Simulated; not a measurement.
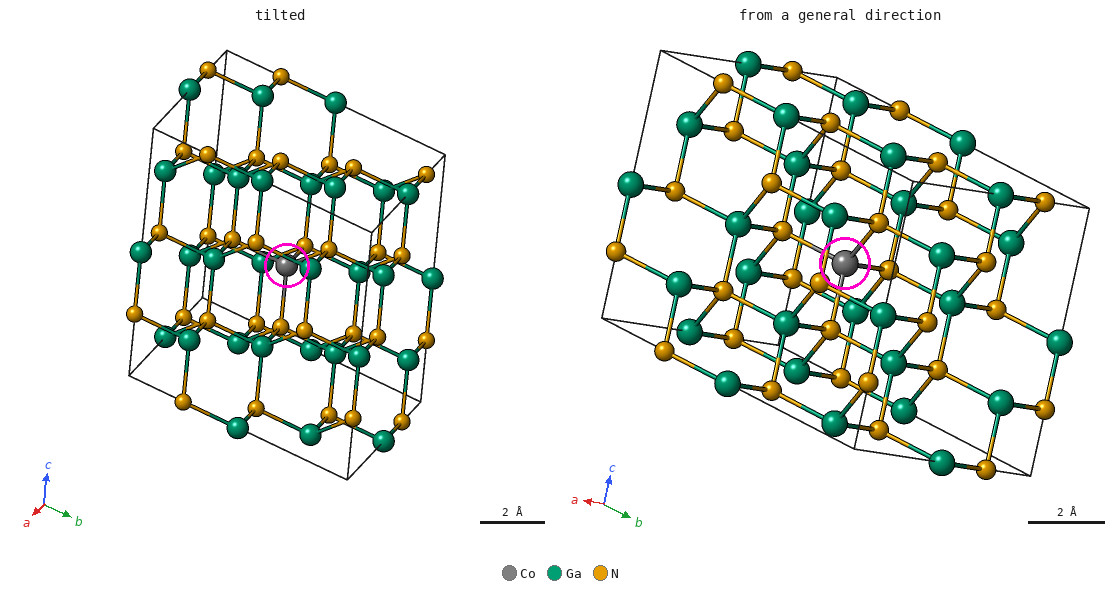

Ball-and-stick model, viewed slightly off an axis and from a general direction. The parallelepiped is the supercell. The host is GaN, in a cell of 32 sites, and the cell is neutral. A ring marks the defect's site.

**What imperfection does the supercell contain?**

Cobalt on a gallium site (a substitutional impurity). It is bonded to four N in a tetrahedral arrangement at about 2.0 Å.

Electronic-structure method: DFT PBE, scalar-relativistic, plane waves, PAW. Parameters: E_cut = 420 eV, a 2×2×2 k-point grid, Gaussian smearing of 0.01 eV, collinear spins.

**Does the cell have a net magnetic moment?**

Yes, a net moment of 4.0 μB per cell in this solution.

The atoms were relaxed in the host's cell with the program, DFT PBE, scalar-relativistic, plane waves, PAW.

Time and hardware: the PBE relaxation behind this (32 atoms in its input) took 7.5 min of wall time on 4 threads of Arm Neoverse V1, with a peak memory of 1.7 GiB. The machine was shared, so the time is rough. The program was a development build.
